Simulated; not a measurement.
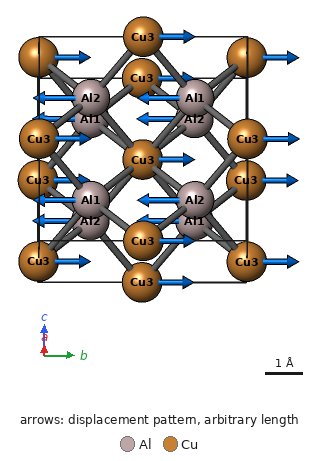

The lowest optical mode of crystalline Al2Cu, space group Fm-3m (No. 225), at the zone centre. Displacements are drawn as blue arrows; their common scale and sign are arbitrary. Style: ball-and-stick. Shown: the conventional cell (4 times the calculation's cell), from a free direction. Lengths and directions refer to the drawn axes.

The calculation used DFT PBE, scalar-relativistic, plane waves, PAW.

The input:
```yaml
crystal:
  lattice:
    - [-2.0452732739, 2.0452732739, 2.8924536688]
    - [2.0452732739, -2.0452732739, 2.8924536688]
    - [2.0452732739, 2.0452732739, -2.8924536688]
  atoms:
    - { symbol: Al, position: [0.75, 0.25, 0.5] }
    - { symbol: Al, position: [0.25, 0.75, 0.5] }
    - { symbol: Cu, position: [0.5, 0.5, 0.0] }
basis:
  ecutwfc: 420
kpoints:
  mp_grid: { grid: [16, 16, 16] }
hamiltonian:
  xc: pbe
scf:
  occupations: { method: fermi_dirac, width: 0.15 }
output:
  eigenvalues: true
phonons:
  method: dfpt
  eigenvectors: true
```

Command:
```bash
dft run input.yaml --threads 1 --pin off --max-ram 2560MiB --backend cpu --events-out ev --progress --plain --runs-dir out
```

The frequencies depend somewhat on the k-mesh and the smearing.

Is the structure stable against all modes at this point?

Yes: this softest mode has a real frequency, and so have all others here. That speaks for this wave vector alone: the rest of the zone isn't judged here. This is the T₁u mode (triply degenerate; one member of the set is drawn) at 255 cm⁻¹, the lowest optical level, infrared-active by symmetry. The Al sublattice moves against the Cu sublattice, along b; the kinetic energy is shared as Al 54 %, Cu 46 %. In this calculation the crystal has no gap, so free carriers would screen its infrared response.

Time and hardware: the PBE phonon run behind this took 56 s of wall time on one thread of Intel Xeon Platinum 8488C (Sapphire Rapids), with a peak memory of 1.1 GiB. The host was shared, so the time is rough. The program was a development build.
